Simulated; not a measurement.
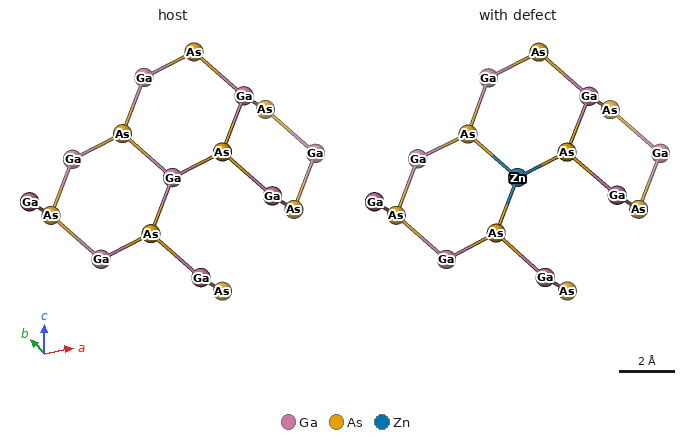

Left: perfect GaAs. Right: the same region with one point defect, after relaxing the atoms in a supercell of 32 sites. A ball-and-stick model of the atoms within 6.0 Å of one point, in a slice 4.2 Å thick across the line of sight, seen from a free direction.

Level of theory: DFT PBEsol, scalar-relativistic, plane waves, PAW. Set-up: plane-wave cutoff 420 eV; k-point mesh 3 × 3 × 3; occupations gaussian; smearing width 0.02 eV; collinear spin. The cell is small and the k-mesh coarse, so the numbers are rough. The axes drawn are those of the host's conventional cell.

> What kind of defect was made?

A gallium atom is replaced by zinc.

The charge state of the cell is 0.

> What does the relaxation do around it?

In the host the Ga atom has 4 As at 2.45 Å; the Zn atom ends with 4 As at 2.42 to 2.43 Å. Of the host's atoms, a gallium atom moves furthest from its site, by 0.03 Å.

Wall-clock times with 32 atoms in the input, where recorded: PBEsol single point, 28 s; PBEsol relaxation, 22 min. They ran on 4 threads of Intel Xeon at 2.7 GHz. Each time covers all that its run computed. The machines were shared, so the times are rough. The program was a development build.
